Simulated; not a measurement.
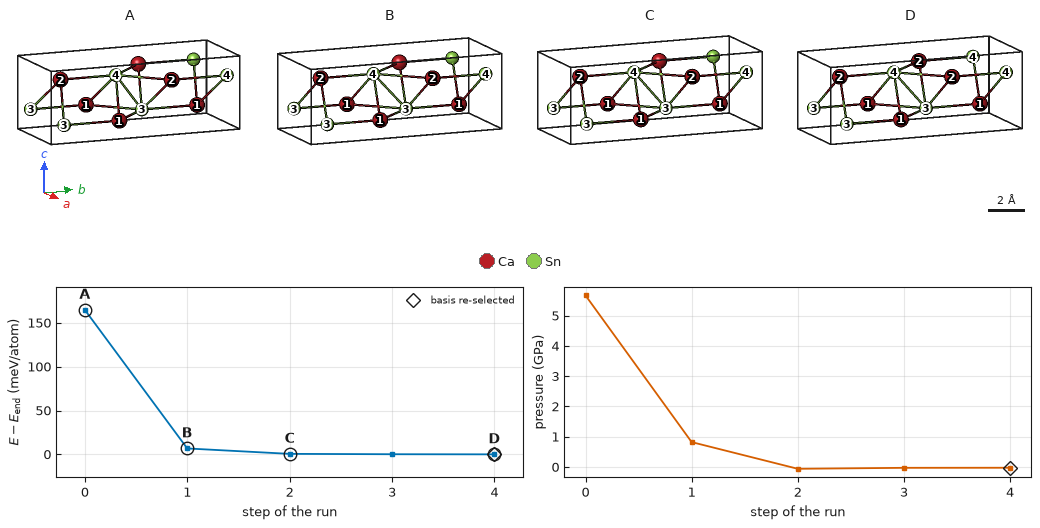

Frames of a relaxation of solid CaSn (a generated structure, set up in Cmcm) (coarse preliminary run), marked on the history of the run. A ball-and-stick model of the conventional cell (2 times the calculation's cell), seen slightly off an axis. Lengths and directions refer to the drawn axes.

Case: Si → Sn on all its sites, cell and atoms relaxed.

Method: DFT r2SCAN, scalar-relativistic, plane waves, PAW.

Input
```yaml
crystal:
  lattice:
    - [2.4225725123, -5.700031728, 0.0]
    - [2.4225725123, 5.700031728, 0.0]
    - [0.0, 0.0, 4.1581314013]
  atoms:
    - { symbol: Ca, position: [0.6383036788, 0.3616963212, 0.25] }
    - { symbol: Ca, position: [0.3616963212, 0.6383036788, 0.75] }
    - { symbol: Sn, position: [0.9313154282, 0.0686845718, 0.25] }
    - { symbol: Sn, position: [0.0686845718, 0.9313154282, 0.75] }
basis:
  ecutwfc: 500
kpoints:
  mp_grid: { grid: [4, 4, 6] }
hamiltonian:
  xc: r2scan
scf:
  occupations: { method: gaussian, width: 0.1 }
output:
  forces: true
  stress: true
  eigenvalues: true
relax:
  adjacent_minimum: "off"
  f_tol: 0.05
  max_steps: 60
  cell: { stress_tol: 0.5 }
```

Run as
```bash
dft run input.yaml --threads 1 --pin off --max-ram 2560MiB --backend cpu --events-out ev --progress --plain --runs-dir out
```

> Describe the path.

The largest moves relative to the cell, 0.17 Å, are those of Sn3 and Sn4. Sn3 goes along +b. Largest moves by element: Sn 0.17 Å, Ca 0.05 Å. Cell: a 4.845 → 4.807 Å (−0.8 %), b 11.400 → 11.550 Å (+1.3 %), c 4.158 → 4.374 Å (+5.2 %). Volume +5.7 %. Some distances before and after: Sn3–Sn4 2.603 → 2.921 Å, Ca1–Sn3 3.382 → 3.477 Å, Ca1–Sn3 (another image) 3.340 → 3.263 Å, Ca1–Sn4 3.290 → 3.300 Å. The space group stays Cmcm (No. 63). After 3 accepted moves (4 points after the start) the energy has fallen by 165 meV per atom. Largest force component: 3 eV/Å at the start, 0.035 eV/Å at the end. Pressure: 5.67 GPa at the start and −0.02 GPa at the end. The SCF was repeated once at an unchanged geometry on a basis and grid sized afresh for the cell, which shifted the energy by 0.1 meV per atom at most. From step 0 to 1: Sn atoms move most (0.20 Å), volume +3.5 %, energy −158 meV per atom. From step 1 to 2: Sn atoms move most (0.03 Å), volume +2.3 %, energy −6.2 meV per atom. From step 2 to 4: volume −0.1 %, energy −0.6 meV per atom.

Time and hardware: the r2SCAN cell relaxation behind this (4 atoms in its input) needed 80 s of wall time on one thread of Arm Neoverse V2, with a peak memory of 0.75 GiB. The host was shared, so the time is rough. The program was a development build.
